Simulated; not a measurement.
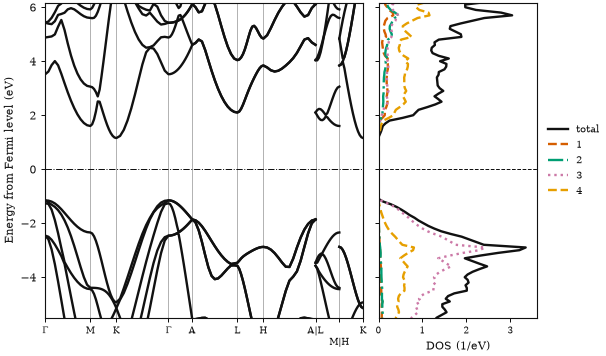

Band structure and density of states. Energies are counted from the Fermi level. The partial curves are projected on Löwdin-orthogonalised atomic shells.

Structure: SiC, space group P6_3mc, 4 atoms in the cell; a = 3.09 Å, b = 3.09 Å, c = 5.07 Å, α = 90.00°, β = 90.00°, γ = 120.00°.

Method: DFT PBE, scalar-relativistic, plane waves, PAW, no spin polarisation, 12×12×6 k mesh, 420 eV cutoff.

The numbered curves are projections. Which is which? The candidates: C 2p, C 2s, Si 3p, Si 3s.

Answer. 1 is C 2s; 2 is Si 3s; 3 is C 2p; 4 is Si 3p.

Metal, semiconductor or insulator, and what is the gap?

Answer. The bands leave a gap. The gap along this path is 2.31 eV and indirect, from the valence-band top at Γ to the conduction-band bottom at K; the smallest direct gap is 3.94 eV, at M.

Run time: a run of the PBE single point behind this (4 atoms in its input) took 57 s of wall time on one thread of Arm Neoverse V1. The host was shared with other jobs. The program was a development build.
